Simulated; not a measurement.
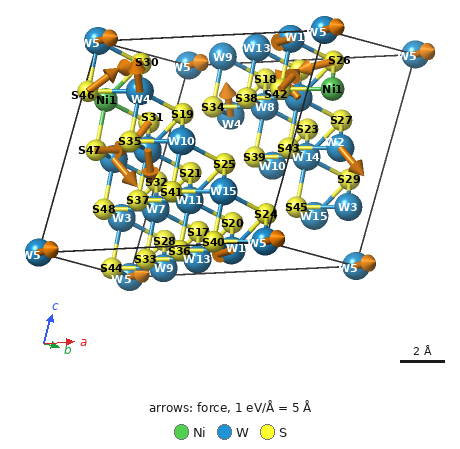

Starting geometry of a defect cell of composition NiW$_{15}$S$_{32}$ with the computed forces as orange arrows. The picture is a ball-and-stick view of the cell of the calculation, seen from a free direction.

Case: Ni on a W site (a), charge +0, atoms relaxed at the host's cell.

Method: DFT PBE, scalar-relativistic, plane waves, PAW. Settings: plane-wave cutoff 420 eV; k-point mesh 2 × 2 × 2; occupations gaussian; smearing width 0.01 eV; mesh shifted by (0.5, 0.5, 0.5); collinear spin; atoms relaxed in a fixed cell; force threshold 0.025 eV/Å; at most 45 steps.

Q: What follows when this structure is relaxed?

A: It isn't relaxed: the largest force vector, on S atoms, is 0.37 eV/Å. The final displacements follow the starting forces only in part (cosine between the two patterns 0.82). The largest moves, 0.037 Å, are those of S atoms. By element the largest moves are S 0.037 Å, W 0.032 Å. Ni stays in place. The cell stays as it was. Near-neighbour distances that change, for instance: W–W 3.188 → 3.244 Å, W–W 3.188 → 3.160 Å, S–W 2.420 → 2.404 Å, W–W 3.188 → 3.197 Å. The energy falls by 75.2 meV per cell of the calculation in 2 accepted moves (3 points after the start). The largest force component goes from 0.36 to 0.0051 eV/Å. The line search rejected the trial step at point 1 of the run, counted from 0.

Timing: a run of the PBE relaxation behind this (48 atoms in its input) took 5.8 min of wall time on 4 threads of Arm Neoverse V2, with a peak memory of 4.6 GiB. The command was `dft run input.yaml --threads 4 --pin off --max-ram 6144MiB --backend cpu --events-out ev --progress --plain --runs-dir out`. The machine was shared with other jobs. The program was a development build.
